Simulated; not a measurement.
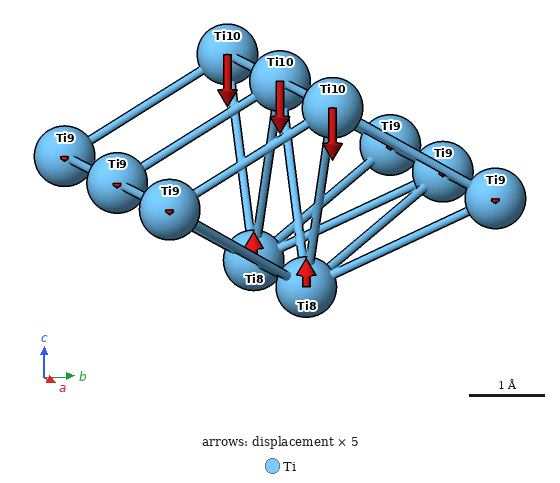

A relaxation of a slab of composition Ti (cut from the P6/mmm phase). The starting structure is drawn; red arrows show the displacements, magnified 5 times.

Style: ball-and-stick. Shown: the atoms within 4.2 Å of the atom that moves most (axes of the 3 × 2 repeat of the cell, outlined in the plane, without the vacuum), slightly off an axis.

Case: (1 0 0) slab, atoms relaxed. The slab is the (1 0 0) face of Ti.

Level of theory: DFT PBEsol, scalar-relativistic, plane waves, PAW. Set-up: plane-wave cutoff 420 eV; k-point mesh 12 × 8 × 1; occupations gaussian; smearing width 0.1 eV; no spin polarisation; dipole correction; atoms relaxed in a fixed cell; force threshold 0.02 eV/Å; at most 60 steps.

> What did the optimiser do to the structure, and how much energy did it gain?

The largest move relative to the structure's centre is that of Ti10, 0.15 Å along the normal (−c). The cell stays as it was. Some distances before and after: Ti8–Ti10 2.959 → 2.762 Å, Ti9–Ti10 2.607 → 2.545 Å, Ti8–Ti9 2.959 → 2.918 Å. Among the angles between lasting bonds that change: Ti9–Ti10–Ti9 120.0° → 125.0°, Ti8–Ti10–Ti8 56.5° → 60.9°, Ti8–Ti10–Ti9 63.9° → 66.6°. Over 4 accepted moves (5 points after the start) the energy falls by 0.121 eV per cell of the calculation. Largest force component: 0.91 eV/Å at the start, 0.019 eV/Å at the end. 1 step only repeated the SCF at the same geometry. Cost: 11 min on 1 thread of Arm Neoverse V2, on a shared host, peak memory 0.84 GiB.
